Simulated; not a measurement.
# Run report: In₂Au, band-structure calculation (part 2 of 2)

Continued. System: In₂Au (Fm-3m, 3 atoms in the cell). Method: DFT, LDA, PAW with the program's default frozen-core files, scalar-relativistic, no spin polarisation; cutoff 420 eV, 10×10×10 k-mesh, Fermi–Dirac smearing of 0.05 eV. The structure derives from an entry of the Crystallography Open Database. It belongs to a series of runs on one base structure; here: PAW files in place of LAPW.

Geometry of the input (Å; fractional positions):
```
0.0000  3.2510  3.2510
3.2510  0.0000  3.2510
3.2510  3.2510  0.0000
In 0.2500  0.2500  0.2500
In 0.7500  0.7500  0.7500
Au 0.0000  0.0000  0.0000
```

File dos.tsv, continued:
```
-7.000000	6.957490e-1	2.971380e1
-6.800000	7.410792e-1	2.985300e1
-6.600000	3.436418e-1	2.998114e1
-6.400000	7.044302e0	3.097591e1
-6.200000	1.796331e0	3.162800e1
-6.000000	8.714312e-1	3.186463e1
-5.800000	6.972218e-1	3.201279e1
-5.600000	1.727308e0	3.215701e1
-5.400000	1.063154e1	3.306370e1
-5.200000	5.073630e0	3.505179e1
-5.000000	5.748391e0	3.589379e1
-4.800000	1.490768e1	3.789213e1
-4.600000	1.777652e0	3.997516e1
-4.400000	1.145891e0	4.013405e1
-4.200000	1.935525e0	4.048802e1
-4.000000	1.293239e0	4.081484e1
-3.800000	7.818862e-1	4.101346e1
-3.600000	7.358561e-1	4.115208e1
-3.400000	9.298704e-1	4.132429e1
-3.200000	1.019888e0	4.151890e1
-3.000000	1.014042e0	4.172388e1
-2.800000	1.001807e0	4.192861e1
-2.600000	9.501747e-1	4.212265e1
-2.400000	9.172425e-1	4.230865e1
-2.200000	8.663415e-1	4.248755e1
-2.000000	8.859754e-1	4.265698e1
-1.800000	1.277196e0	4.286602e1
-1.600000	1.383160e0	4.315360e1
-1.400000	1.241897e0	4.340689e1
-1.200000	1.221035e0	4.365372e1
-1.000000	1.168673e0	4.389334e1
-0.800000	1.120303e0	4.412145e1
-0.600000	1.101986e0	4.434340e1
-0.400000	1.046837e0	4.455950e1
-0.200000	1.007119e0	4.476333e1
0.000000	1.001701e0	4.496455e1
0.200000	9.444915e-1	4.515844e1
0.400000	9.539721e-1	4.534810e1
0.600000	9.825411e-1	4.554167e1
0.800000	9.632228e-1	4.573857e1
1.000000	8.816300e-1	4.592171e1
1.200000	8.707799e-1	4.609693e1
1.400000	8.782841e-1	4.627023e1
1.600000	9.763246e-1	4.645311e1
1.800000	1.205499e0	4.666715e1
2.000000	1.624767e0	4.694444e1
2.200000	1.922019e0	4.730997e1
2.400000	1.427581e0	4.767858e1
2.600000	6.548139e-1	4.786145e1
2.800000	6.718180e-1	4.797630e1
3.000000	9.402042e-1	4.815414e1
3.200000	1.008242e0	4.833588e1
3.400000	1.332663e0	4.857072e1
3.600000	1.839118e0	4.887804e1
3.800000	2.155385e0	4.930689e1
4.000000	2.025012e0	4.971234e1
4.200000	1.544711e0	5.008366e1
4.400000	1.255061e0	5.035393e1
4.600000	1.295661e0	5.059517e1
4.800000	1.978277e0	5.092122e1
5.000000	1.816038e0	5.131827e1
5.200000	1.728380e0	5.166378e1
5.400000	1.799386e0	5.203339e1
5.600000	1.155838e0	5.233043e1
5.800000	8.548826e-1	5.251668e1
6.000000	8.383149e-1	5.268417e1
6.200000	9.073221e-1	5.285886e1
6.400000	9.257459e-1	5.304252e1
6.600000	8.701471e-1	5.322605e1
6.800000	6.903729e-1	5.338366e1
7.000000	5.766520e-1	5.350771e1
7.200000	4.818073e-1	5.361356e1
7.400000	4.024302e-1	5.370161e1
7.600000	3.380575e-1	5.377527e1
7.800000	2.889749e-1	5.383763e1
8.000000	2.382491e-1	5.389033e1
```

File populations.tsv:
```
# site	symbol	l	j	q
# orbitals = lowdin
# n_electrons = 45.000000
# spilling = 0.003359
0	In	0_5S	-	1.236919
0	In	1_5P	-	2.013610
0	In	2_4D	-	9.986057
1	In	0_5S	-	1.236919
1	In	1_5P	-	2.013610
1	In	2_4D	-	9.986057
2	Au	0_5S	-	1.964756
2	Au	0_6S	-	0.836378
2	Au	1_5P	-	5.986873
2	Au	2_5D	-	9.587665
```

File rho_z.tsv:
```
# z_ang	rho[e/angstrom^3]
# format = dft-planar-average/11
# lattice	0.000000000	3.251000000	3.251000000
# lattice	3.251000000	0.000000000	3.251000000
# lattice	3.251000000	3.251000000	0.000000000
# sites	3
# site	49	1.625500000	1.625500000	1.625500000
# site	49	4.876500000	4.876500000	4.876500000
# site	79	0.000000000	0.000000000	0.000000000
0.000000	1.087004e0
0.143675	1.062877e0
0.287351	1.001046e0
0.431026	9.249156e-1
0.574701	8.586622e-1
0.718376	8.169694e-1
0.862052	7.982840e-1
1.005727	7.887036e-1
1.149402	7.649915e-1
1.293077	7.043215e-1
1.436753	6.050943e-1
1.580428	4.868503e-1
1.724103	3.721686e-1
1.867778	2.778283e-1
2.011454	2.124801e-1
2.155129	1.762112e-1
2.298804	1.648950e-1
2.442479	1.762112e-1
2.586155	2.124801e-1
2.729830	2.778283e-1
2.873505	3.721686e-1
3.017180	4.868503e-1
3.160856	6.050943e-1
3.304531	7.043215e-1
3.448206	7.649915e-1
3.591881	7.887036e-1
3.735557	7.982840e-1
3.879232	8.169694e-1
4.022907	8.586622e-1
4.166583	9.249156e-1
4.310258	1.001046e0
4.453933	1.062877e0
```

File v_z.tsv:
```
# z_ang	v_es[eV]	v_tot[eV]
# format = dft-planar-average/11
# xc	lda
# density_cutoff_ev	1680
# datasets	In=:simpson_from_first_knot:soft:shift=-1837118	Au=:simpson_from_first_knot:soft:shift=-2212237
# lattice	0.000000000	3.251000000	3.251000000
# lattice	3.251000000	0.000000000	3.251000000
# lattice	3.251000000	3.251000000	0.000000000
# sites	3
# site	49	1.625500000	1.625500000	1.625500000
# site	49	4.876500000	4.876500000	4.876500000
# site	79	0.000000000	0.000000000	0.000000000
0.000000	3.658746e0	-9.041810e0
0.143675	3.534015e0	-9.167898e0
0.287351	3.301824e0	-9.397713e0
0.431026	3.201756e0	-9.469891e0
0.574701	3.380587e0	-9.207386e0
0.718376	3.894639e0	-8.532830e0
0.862052	4.697129e0	-7.489556e0
1.005727	5.630689e0	-6.245534e0
1.149402	6.500387e0	-5.011585e0
1.293077	7.221743e0	-3.884888e0
1.436753	7.884815e0	-2.781269e0
1.580428	8.598996e0	-1.595308e0
1.724103	9.389563e0	-3.174191e-1
1.867778	1.022625e1	9.854127e-1
2.011454	1.103421e1	2.184122e0
2.155129	1.168000e1	3.089078e0
2.298804	1.193988e1	3.439192e0
2.442479	1.168000e1	3.089078e0
2.586155	1.103421e1	2.184122e0
2.729830	1.022625e1	9.854127e-1
2.873505	9.389563e0	-3.174191e-1
3.017180	8.598996e0	-1.595308e0
3.160856	7.884815e0	-2.781269e0
3.304531	7.221743e0	-3.884888e0
3.448206	6.500387e0	-5.011585e0
3.591881	5.630689e0	-6.245534e0
3.735557	4.697129e0	-7.489556e0
3.879232	3.894639e0	-8.532830e0
4.022907	3.380587e0	-9.207386e0
4.166583	3.201756e0	-9.469891e0
4.310258	3.301824e0	-9.397713e0
4.453933	3.534015e0	-9.167898e0
```

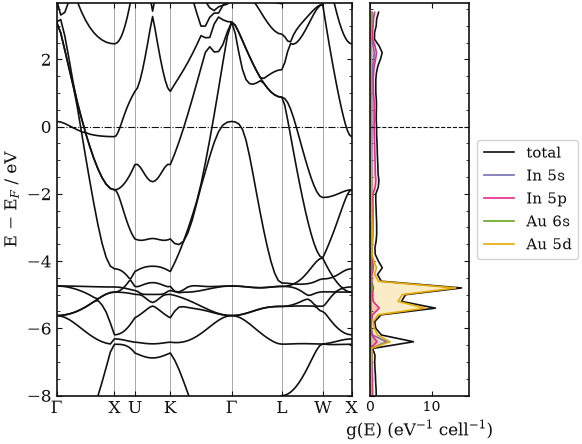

**Figure 1.** Band structure along Γ–X–U–K–Γ–L–W–X and density of states (projected on Löwdin-orthogonalised atomic shells), with energies from the Fermi level. Bands cross the Fermi level: a metal at this level of theory.

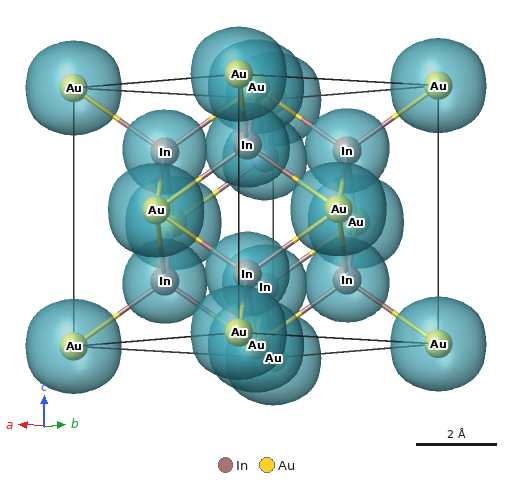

**Figure 2.** Isosurface of the valence charge density (pseudo) at 0.4 e/Å³ (cyan), seen at an oblique angle. Sticks mark near contacts. The outline is the cell set on symmetry axes. At this value the density breaks into separate islands; it holds about 80 % of the electrons treated as valence (semicore included). It is pinched off along the In–Au (2.82 Å) contacts. On the grid the lowest density along these lines, outside the cores, is 0.31 e/Å³ (In–Au, 2.82 Å). The fields are those of the smooth PAW valence density.

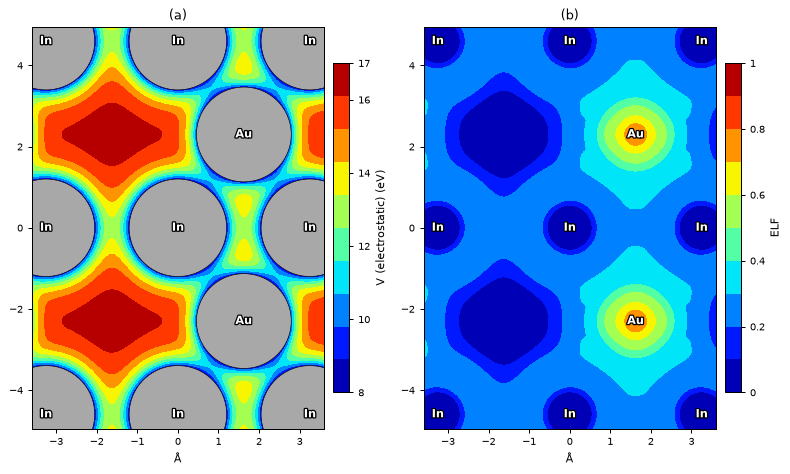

**Figure 3.** (a) electrostatic potential (local pseudopotential plus Hartree) felt by an electron; (b) electron localisation function on the (101) plane of the conventional cell. Grey discs, where drawn, cover atomic cores. In–Au (2.82 Å): the ELF is about 0.30 at the midpoint; no localised pair between them. The strong features right at Au lie inside the PAW spheres (semicore, d or f shells) and say nothing about bonding. Outside the cores the potential energy rises away from the atoms and is highest about 2.8 Å from the nearest atoms; outside the discs it spans about 8 eV, and its zero is arbitrary.

The run behind this (3 atoms in its input) took 32 s (wall time) on one thread of Arm Neoverse V1, with a peak memory of 0.44 GiB. Launch command: `dft run input.yaml --threads 1 --pin off --max-ram 4096MiB --backend cpu --events-out ev --progress --plain --runs-dir out`. The host was shared with other jobs. The program was a development build.
